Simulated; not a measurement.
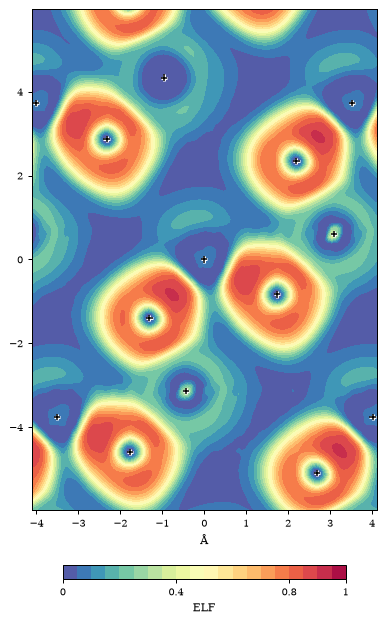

The ELF on a plane through atoms (crosses mark nuclei in the plane).

Computed with an electronic-structure code, DFT PBE, scalar-relativistic, plane waves, PAW.

Candidates:
A. CdSe, a = 4.38 Å, b = 4.38 Å, c = 7.15 Å, α = 90.00°, β = 90.00°, γ = 120.00°. Space group P6₃mc; a cell that goes back to a database of computed crystals (as listed there, or changed since), not necessarily the ambient phase.
B. Al₉ZnGa₈N₁₈ (cell with a defect), a = 7.53 Å, b = 7.53 Å, c = 7.53 Å, α = 78.44°, β = 78.44°, γ = 78.44°. Spin-polarised.
C. ZnO, a = 3.28 Å, b = 3.28 Å, c = 5.29 Å, α = 90.00°, β = 90.00°, γ = 120.00°. Space group P6₃mc; a cell that goes back to a database of computed crystals (as listed there, or changed since), not necessarily the ambient phase.

Question: Which candidate gave the map?

Answer: Candidate B: Al₉ZnGa₈N₁₈ on the (011̄) plane of the calculation cell, which holds Al, Zn, Ga and N. Al–N (1.91 Å): the ELF peaks at about 0.90 between the atoms. Ga–N (1.95 Å): the ELF peaks at about 0.85 in the valence shell of N, 0.7 Å from its nucleus, and is about 0.45 at the midpoint.

Wall time of the runs: PBE cell relaxation (2 runs, 4 atoms), 13 to 22 s each on 4 threads of Arm Neoverse V1; PBE relaxation (36 atoms), 67 s on 4 threads of Intel Xeon 6975P-C (Granite Rapids). The times give a sense of scale, and aren't a controlled comparison. The hosts were shared, and the program was a development build.
